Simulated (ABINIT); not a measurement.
# LaP2Ru2 (I4/mmm) in ABINIT: reference runs

Aim: a first look at LaP2Ru2 with PBE, on the cell as given.

Everything below comes from runs of ABINIT 10.8.3 (patched build). Logs are shortened: lines on timing, memory, paths and dates and some standing lists are left out, and cuts for length are marked. The log counts tension as positive stress, the text compression.

## Step 1: The crystal as given

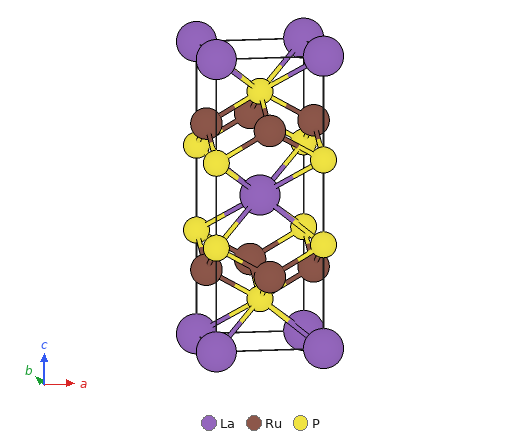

The structure, seen slightly off an axis (lanthanum purple, ruthenium brown, phosphorus yellow).

The cell is a database's computed one.

## Step 2: Single point, PBE

File run.abi:

```
# Pseudopotentials
pp_dirpath "./"
pseudos "La.GGA_PBE-JTH.xml, Ru.GGA_PBE-JTH.xml, P.GGA_PBE-JTH.xml"

# Structure
structure "poscar:POSCAR"
natom 5

# Plane-wave basis
ecut 20.0
pawecutdg 40.0

# k points
kptopt 1
ngkpt 9 9 9
nshiftk 1
shiftk 0.0 0.0 0.0

# Exchange and correlation
ixc 11

# Bands and occupations
nband 35
occopt 3
tsmear 0.00183747

# SCF cycle
nstep 100
tolvrs 1.0e-9

# Output
iomode 3
prtwf 0
prtden 0
prteig 0
prtebands 0
enunit 2
```

File POSCAR:

```
LaP2Ru2
1.0
   -2.0127148974      2.0127148974      5.4756243684
    2.0127148974     -2.0127148974      5.4756243684
    2.0127148974      2.0127148974     -5.4756243684
La Ru P
1 2 2
Direct
    0.0000000000      0.0000000000      0.0000000000  La
    0.2500000000      0.7500000000      0.5000000000  Ru
    0.7500000000      0.2500000000      0.5000000000  Ru
    0.3549102400      0.3549102400      0.0000000000  P
    0.6450897600      0.6450897600      0.0000000000  P
```

Potentials or basis: JTH PAW PBE v2.0.

Command:

```bash
abinit run.abi > log 2>&1
```

run.abo:

```text
.Version 10.8.3 of ABINIT
 Symmetries : space group I4/m m m (#139); Bravais tI (body-center tetrag.)
================================================================================
 Values of the parameters that define the memory need of the present run
     intxc =       0    ionmov =       0      iscf =      17    lmnmax =      32
     lnmax =       8     mgfft =      48  mpssoang =       4    mqgrid =    3001
     natom =       5  nloc_mem =       2    nspden =       1   nspinor =       1
    nsppol =       1      nsym =      16    n1xccc =       1    ntypat =       3
    occopt =       3   xclevel =       2
       mpw =        2589          nfft =      110592          nkpt =          75
 PAW method is used; the additional fine FFT grid is defined by:
   mgfftf=        72    nfftf =    373248
================================================================================
================================================================================

--------------------------------------------------------------------------------
------------- Echo of variables that govern the present computation ------------
--------------------------------------------------------------------------------
 -outvars: echo values of preprocessed input variables --------
            acell      1.0000000000E+00  1.0000000000E+00  1.0000000000E+00 Bohr
              amu      1.38905500E+02  1.01070000E+02  3.09737620E+01
             ecut      2.00000000E+01 Hartree
           enunit           2
                       outvar_i_n : Printing only first  50 k-points.
              ixc          11
                       outvar_i_n : Printing only first  50 k-points.
         kptrlatt        9    0    0      0    9    0      0    0    9
          kptrlen      6.84626387E+01
            natom           5
            nband          35
            ngfft          48      48      48
          ngfftdg          72      72      72
             nkpt          75
            nstep         100
             nsym          16
           ntypat           3
                       prtocc : prtvol=0, do not print more k-points.
           occopt           3
        pawecutdg      4.00000000E+01 Hartree
         pawxcdev           0
           prtden           0
        prtebands           0
           prteig           0
            prtwf           0
            rprim     -3.8034799256E+00  3.8034799256E+00  1.0347430425E+01
                       3.8034799256E+00 -3.8034799256E+00  1.0347430425E+01
                       3.8034799256E+00  3.8034799256E+00 -1.0347430425E+01
          spgroup         139
           tolvrs      1.00000000E-09
           tsmear      1.83747000E-03 Hartree
            typat      1  2  2  3  3
           useylm           1
                       outvars : Printing only first  50 k-points.
           xangst      0.0000000000E+00  0.0000000000E+00  0.0000000000E+00
                       2.0127148974E+00  1.0595529746E-16  2.7378121842E+00
                      -1.1545647191E-17  2.0127148974E+00  2.7378121842E+00
                      -7.8600232751E-18 -1.0418338213E-17  3.8867103175E+00
                       9.3837462287E-17 -1.2706046488E-16  7.0645384193E+00
            xcart      0.0000000000E+00  0.0000000000E+00  0.0000000000E+00
[... 209 lines left out ...]
 prteigrs : prtvol=0 or 1, do not print more k-points.

 Fermi (or HOMO) energy (eV) =   9.85959   Average Vxc (eV)= -11.56599
 Eigenvalues (   eV  ) for nkpt=  75  k points:
 kpt#   1, nband= 35, wtk=  0.00137, kpt=  0.0000  0.0000  0.0000 (reduced coord)
 -62.87514  -62.81438  -33.15021  -33.15021  -32.84622  -32.84622  -32.82447  -32.74569
 -22.88324   -6.72168   -6.47032   -6.47032   -2.75131   -1.21158    3.28708    4.56496
   4.56496    5.15898    5.28750    6.25949    6.25949    8.17539    8.45637    9.03644
   9.18360    9.18360    9.47197   11.02444   11.38997   11.38997   11.85184   11.92372
  12.04059   12.14131   12.63199
 prteigrs : prtvol=0 or 1, do not print more k-points.

--- !EnergyTerms
iteration_state     : {dtset: 1, }
comment             : Components of total free energy in Hartree
kinetic             :  3.84808342080281E+01
hartree             :  6.42001950514198E+01
xc                  : -2.29595751159852E+01
Ewald energy        : -1.68559936189972E+02
psp_core            :  1.13969828250304E+01
local_psp           : -1.77498433251150E+02
PAW spherical_terms :  1.80241422548331E+01
internal            : -2.36915790217796E+02
'-kT*entropy'       : -8.67070734205019E-04
total_energy        : -2.36916657288531E+02
total_energy_eV     : -6.44683066958492E+03
...

--- !EnergyTermsDC
iteration_state     : {dtset: 1, }
comment             : '"Double-counting" decomposition of free energy'
band_energy         : -2.11349465961166E+01
Ewald energy        : -1.68559936189972E+02
psp_core            :  1.13969828250304E+01
xc_dc               : -6.34794150089810E+01
PAW spherical_terms :  4.86152480887579E+00
internal            : -2.36915790161164E+02
'-kT*entropy'       : -8.67070734205019E-04
total_energy_dc     : -2.36916657231898E+02
total_energy_dc_eV  : -6.44683066804386E+03
...

--- !EnergyTermsWithPAWCore
iteration_state     : {dtset: 1, }
comment             : 'Components of total free energy, including PAW core contributions'
Total energy        : -1.82400339031413E+04
Total energy DC     : -1.82400339030846E+04
Total energy (eV)   : -4.96336607678165E+05
Total energy DC (eV): -4.96336607676624E+05
...

 Cartesian components of stress tensor (hartree/bohr^3)
  sigma(1 1)= -8.62040917E-05  sigma(3 2)=  0.00000000E+00
  sigma(2 2)= -8.62040917E-05  sigma(3 1)=  0.00000000E+00
  sigma(3 3)= -5.72457668E-05  sigma(2 1)=  0.00000000E+00

-Cartesian components of stress tensor (GPa)         [Pressure=  2.2522E+00 GPa]
- sigma(1 1)= -2.53621194E+00  sigma(3 2)=  0.00000000E+00
- sigma(2 2)= -2.53621194E+00  sigma(3 1)=  0.00000000E+00
- sigma(3 3)= -1.68422861E+00  sigma(2 1)=  0.00000000E+00

== END DATASET(S) ==============================================================
================================================================================

 -outvars: echo values of variables after computation  --------
            acell      1.0000000000E+00  1.0000000000E+00  1.0000000000E+00 Bohr
           etotal     -2.3691665723E+02
            fcart     -3.6487080461E-19 -3.6487080461E-19 -0.0000000000E+00
                      -3.6487080461E-19 -3.6487080461E-19  1.9507624606E-48
                      -3.6487080461E-19 -3.6487080461E-19 -3.0494948904E-31
                      -3.4742199161E-19 -3.4742199161E-19  7.7339656313E-03
                       1.4420344054E-18  1.4420344054E-18 -7.7339656313E-03
            rprim     -3.8034799256E+00  3.8034799256E+00  1.0347430425E+01
                       3.8034799256E+00 -3.8034799256E+00  1.0347430425E+01
                       3.8034799256E+00  3.8034799256E+00 -1.0347430425E+01
           strten     -8.6204091674E-05 -8.6204091674E-05 -5.7245766832E-05
                       0.0000000000E+00  0.0000000000E+00  0.0000000000E+00
           xangst      0.0000000000E+00  0.0000000000E+00  0.0000000000E+00
                       2.0127148974E+00  1.0595529746E-16  2.7378121842E+00
                      -1.1545647191E-17  2.0127148974E+00  2.7378121842E+00
                      -7.8600232751E-18 -1.0418338213E-17  3.8867103175E+00
                       9.3837462287E-17 -1.2706046488E-16  7.0645384193E+00
             xred      0.0000000000E+00  0.0000000000E+00  0.0000000000E+00
                       2.5000000000E-01  7.5000000000E-01  5.0000000000E-01
                       7.5000000000E-01  2.5000000000E-01  5.0000000000E-01
                       3.5491024000E-01  3.5491024000E-01 -4.5407229587E-18
                       6.4508976000E-01  6.4508976000E-01 -8.2532808399E-18
 Calculation completed.
```

Wall time 11 min (1 thread of Arm Neoverse V1, shared host); peak memory 0.45 GiB.

What came out:

```
Free energy                                           : -6446.8307 eV
Pressure                                              : 2.3 GPa
Largest force                                         : 0.398 eV/Å
Band gap on the k mesh                                : none (metal or under the smearing width)
Valence electrons inside the program's atomic spheres : La 7.91; Ru 13.87; P 1.59
```

Forces in eV/Å, atoms in the order of the input:
```
La   0.000  0.000  0.000
Ru   0.000  0.000  0.000
Ru   0.000  0.000  0.000
P    0.000  0.000  0.398
P    0.000  0.000 -0.398
```

Stress tensor (GPa, compression positive):
```
2.54 0.00 0.00
0.00 2.54 0.00
0.00 0.00 1.68
```

## Step 3: Single point, PBE

File run.py:

```python
import json, os
import numpy as np
from ase.units import GPa
from ase.calculators.abinit import Abinit, AbinitProfile
from ase.io import read

atoms = read('LaP2Ru2.xyz')

profile = AbinitProfile(command='abinit', pp_paths=[os.path.abspath('pseudos')])
params = dict(
    pps='pawxml', xc='PBE',
    ecut=544.2277,
    pawecutdg=1088.4554,
    kptopt=1,
    ngkpt=[9, 9, 9],
    nshiftk=1,
    shiftk=[0.0, 0.0, 0.0],
    ixc=11,
    nband=35,
    occopt=3,
    tsmear=0.05,
    nstep=100,
    tolvrs=1e-09,
    prtwf=0,
    prtden=0,
)

atoms.calc = Abinit(profile=profile, directory='run', **params)
energy = atoms.get_potential_energy()
forces = atoms.get_forces()
stress = atoms.get_stress()
print(f'energy {energy:.6f} eV')
print('forces (eV/A)')
print(np.round(forces, 5))
print('stress (GPa, Voigt, tension positive)', np.round(stress / GPa, 4))
json.dump(dict(energy=energy, forces=forces.tolist(), stress=stress.tolist(), cell=atoms.cell.tolist(), frac=atoms.get_scaled_positions(wrap=False).tolist()), open('results.json', 'w'))
```

File LaP2Ru2.xyz:

```xyz
5
Lattice="-2.0127148974 2.0127148974 5.4756243684 2.0127148974 -2.0127148974 5.4756243684 2.0127148974 2.0127148974 -5.4756243684" Properties=species:S:1:pos:R:3 pbc="T T T"
La     0.0000000000      0.0000000000      0.0000000000
Ru     2.0127148974      0.0000000000      2.7378121842
Ru     0.0000000000      2.0127148974      2.7378121842
P      0.0000000000      0.0000000000      3.8867103175
P      0.0000000000      0.0000000000      7.0645384193
```

Potentials or basis: JTH PAW PBE v2.0.

Command:

```bash
python run.py
```

It took 11 min on 1 thread of Arm Neoverse V1, shared host; peak memory 0.45 GiB.

Results (log left out):

```
Free energy                                           : -6446.8307 eV
Pressure                                              : 2.3 GPa
Largest force                                         : 0.398 eV/Å
Band gap on the k mesh                                : none (metal or under the smearing width)
Valence electrons inside the program's atomic spheres : La 7.91; Ru 13.87; P 1.59
```

Forces on the atoms (eV/Å):
```
La   0.000  0.000  0.000
Ru   0.000  0.000  0.000
Ru   0.000  0.000  0.000
P    0.000  0.000  0.398
P    0.000  0.000 -0.398
```

Stress tensor (GPa, compression positive):
```
2.54 0.00 0.00
0.00 2.54 0.00
0.00 0.00 1.68
```

Levels at points of the mesh, in eV from the Fermi level:
```
           k point  band 23  band 24  band 25  band 26  band 27  band 28  band 29  band 30  band 31  band 32
(0.00, 0.00, 0.00)    -1.40    -0.82    -0.68    -0.68    -0.39     1.16     1.53     1.53     1.99     2.06
```

Spin-orbit coupling is left out, which matters for the levels of La.
